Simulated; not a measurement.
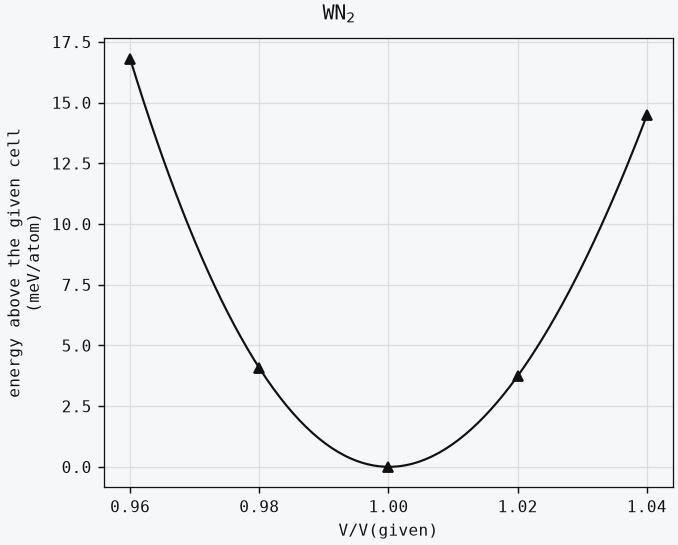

Method: plane-wave density functional theory, PAW datasets, Gaussian smearing 0.05 eV: equation of state, the given zero-pressure cell scaled in volume with shape and atoms relaxed (as far as symmetry leaves them free). Level: BLYP, no spin polarisation. The state reached is without moments.

exact exchange fraction 0; fraction rule fixed; exchange screening 0 1/Å; wave cutoff 420 eV; k mesh 10×10×4.

Cell as given: a = 2.973 Å, b = 2.973 Å, c = 7.832 Å, α = 90.00°, β = 90.00°, γ = 120.00°; 6 atoms.

Caption: Energy above the given cell against V/V(given) for WN₂, space group P6_3/mmc (No. 194).

V(given) is 9.99 Å³/atom.

The energy above the given cell is 16.81 meV/atom at V/V(given) 0.96 and 14.47 meV/atom at 1.04; the lowest computed point is at V/V(given) 1.00 (0.00 meV/atom), and no other minimum shows. The bulk modulus is 312 GPa. The bulk modulus pressure slope is 4.36. The gap on the k mesh is 1.51 eV.

Note: no spin-orbit coupling, which matters for these elements.

One of the inputs:
```
crystal:
  lattice:
    - [2.9732024798, 0.0, 0.0]
    - [-1.4866012399, 2.5748688781, 0.0]
    - [0.0, 0.0, 7.8317952008]
  atoms:
    - { symbol: "N", position: [0.0, 0.0, 0.9092785276] }
    - { symbol: "N", position: [0.0, 0.0, 0.0907214724] }
    - { symbol: "N", position: [0.0, 0.0, 0.4092785276] }
    - { symbol: "N", position: [0.0, 0.0, 0.5907214724] }
    - { symbol: W, position: [0.3333333333, 0.6666666667, 0.75] }
    - { symbol: W, position: [0.6666666667, 0.3333333333, 0.25] }
basis:
  ecutwfc: 420
  ecutrho_ratio: 4
kpoints:
  mp_grid: { grid: [10, 10, 4] }
hamiltonian:
  xc: blyp
scf:
  occupations: { method: gaussian, width: 0.05 }
output:
  forces: true
  stress: true
  eigenvalues: true
relax:
  f_tol: 0.01
  max_steps: 40
  cell: { stress_tol: 0.1, fix: [volume] }
```

Launched with:
```bash
dft run input.yaml --threads 4 --pin off --max-ram 8192MiB --backend cpu --events-out ev --progress --plain --runs-dir out
```

Timing: 5 of the runs behind this (BLYP fixed-volume relaxation; inputs of 6 atoms) took 2.8 to 9.8 s of wall time each (median 9 s), on 4 threads of Arm Neoverse V1. The hosts were shared with other jobs. The program was a development build.
